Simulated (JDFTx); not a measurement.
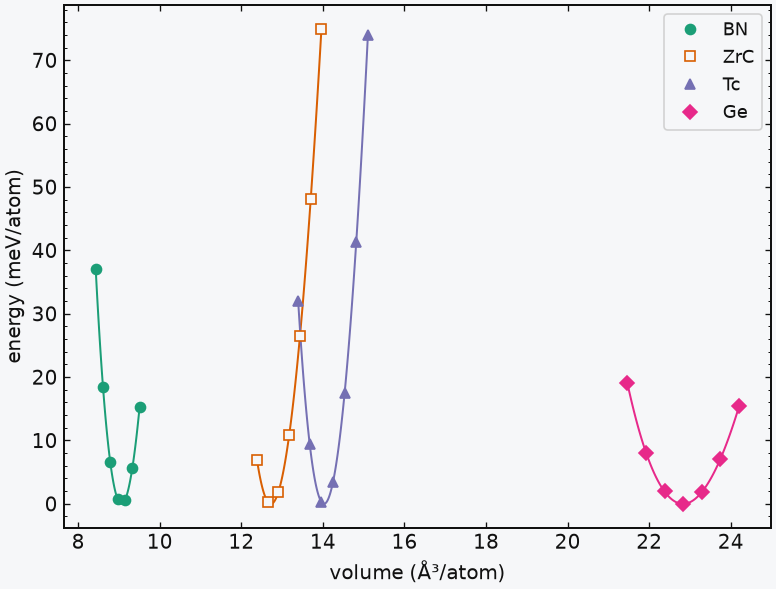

Energy against volume, with one curve for each compound, for BN, Ge, Tc and ZrC (all in space group P6_3/mmc (No. 194)).

Settings that differ: BN: density cutoff 9140 eV, wave cutoff 1140 eV, k mesh 12×12×4; ZrC: density cutoff 8930 eV, wave cutoff 1120 eV, k mesh 9×9×5; Tc: density cutoff 9140 eV, wave cutoff 1140 eV, k mesh 11×11×3; Ge: density cutoff 8490 eV, wave cutoff 1060 eV, k mesh 8×8×4.

The fitted equilibrium volumes, smallest first, are BN 9.061, ZrC 12.724, Tc 14.027, Ge 22.829 Å³/atom. The fitted bulk moduli, smallest first, are Ge 66.6, ZrC 233.2, BN 241.7, Tc 329.0 GPa.

Method: plane-wave DFT, no spin polarisation; energies at scaled volumes of the given cell, shape and fractions fixed, counted from the fit's minimum, third-order Birch-Murnaghan fit (JDFTx 1.7.0 (patched build)). Level: PBEsol.

- occupations: Fermi–Dirac
- smearing width: 0.05 eV
- potentials: PseudoDojo SR PBEsol 0.4.1 standard

Limits of the calculation: the atomic fractions, and in a volume scan the shape, are frozen while scaling, which makes layered, chain and framework solids too stiff.
